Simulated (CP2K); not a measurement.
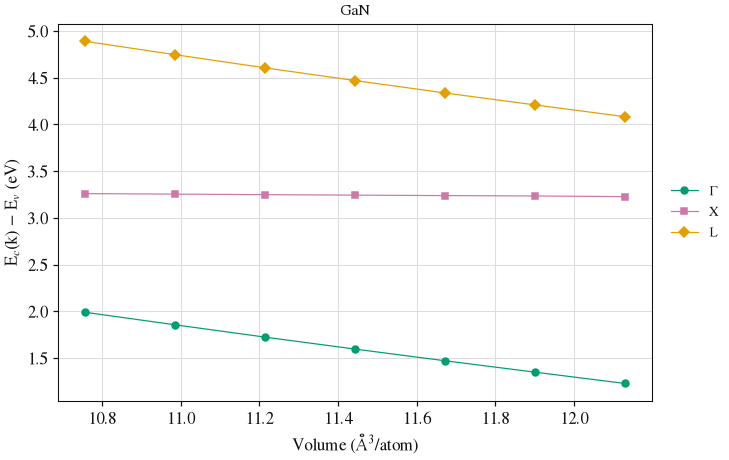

Lowest conduction level at each named k point, counted from the valence-band top at Γ.

System: zincblende GaN, space group F-43m (No. 216), 2 atoms in the primitive cell. The cell is scaled uniformly. Method: PBEsol, POTENTIAL_UZH Ga GTH-PBE-q13, N GTH-PBE-q5; DZVP-MOLOPT-PBE-GTH basis, no spin polarisation, no spin-orbit coupling, 10×10×10 k mesh, Fermi-Dirac smearing of 0.05 eV (CP2K).

> How does each level move from 10.76 Å³/atom to 12.13 Å³/atom?

Γ falls by 0.76 eV, X stays within 0.03 eV and L falls by 0.81 eV.

> What are the deformation potentials dE/d ln V?

Straight lines against ln V have slopes of −6.3 eV at Γ, −0.3 eV at X and −6.7 eV at L.

> Which of these conduction levels is lowest, and does that change?

The lowest is the one at Γ, over the whole range, so among these points the gap stays direct.

The values:
| volume | Γ (eV) | X (eV) | L (eV) |
| --- | --- | --- | --- |
| 10.76 Å³/atom | 1.99 | 3.26 | 4.89 |
| 10.99 Å³/atom | 1.86 | 3.25 | 4.75 |
| 11.21 Å³/atom | 1.72 | 3.25 | 4.61 |
| 11.44 Å³/atom | 1.60 | 3.24 | 4.47 |
| 11.67 Å³/atom | 1.47 | 3.24 | 4.34 |
| 11.90 Å³/atom | 1.35 | 3.24 | 4.21 |
| 12.13 Å³/atom | 1.23 | 3.23 | 4.08 |

The potentials were made for another functional. The basis of atomic orbitals isn't converged, which shifts gaps and empty levels. LDA, GGA and most meta-GGA functionals understate gaps. The usual form of GaN is wurtzite.

Cost: 7 timed runs behind this (PBEsol single point; inputs of 2 atoms) took 34 to 55 s of wall time each (median 42 s), on 2 threads of Arm Neoverse V1. Launch command: `OMP_NUM_THREADS=2 cp2k.psmp -i gan_eos.inp -o gan_eos.out`. The hosts were shared with other jobs, which can slow a run.
